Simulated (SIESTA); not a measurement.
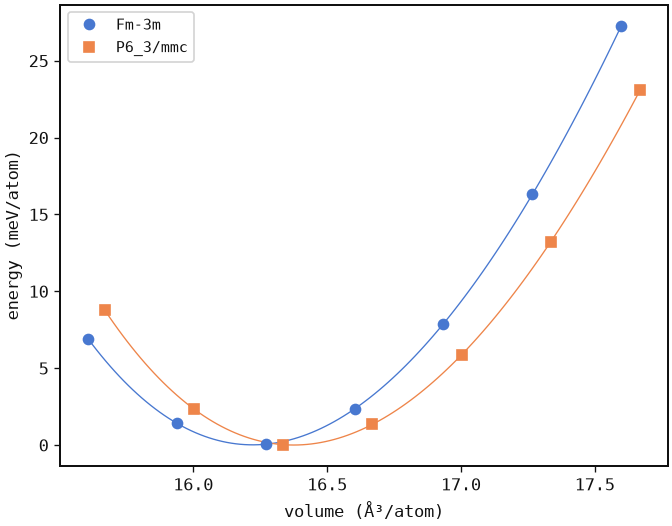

The plot gives the computed energy against volume, with one curve for each structure, for Al. Each energy curve has its own zero, so the curves don't rank the structures.

Method: DFT in numerical atomic orbitals with pseudopotentials, no spin polarisation; energies at scaled volumes of the given cell, shape and fractions fixed, counted from the fit's minimum, third-order Birch-Murnaghan fit (SIESTA 5.4.2). Level: PBEsol.

- occupations: Fermi–Dirac
- smearing width: 0.05 eV
- potentials: PseudoDojo 0.4 standard, converted to PSML, two zetas on semicore shells

Settings that differ: Fm-3m: k mesh 11×11×11; P6_3/mmc: k mesh 11×11×6.

> Order the curves by fitted equilibrium volume, smallest first.

Fm-3m 16.222, P6_3/mmc 16.375 Å³/atom.

> Order the curves by fitted bulk modulus, smallest first.

P6_3/mmc 84.5, Fm-3m 87.8 GPa.

Caveats: mulliken charges mean little with such far-reaching orbitals.

Of two timed runs behind this (PBEsol equation of state), the shorter needed 7.5 min of wall time and the longer 8 min, on one thread of Arm Neoverse N1 or Arm Neoverse V1. The hosts were shared with other jobs, which can slow a run.
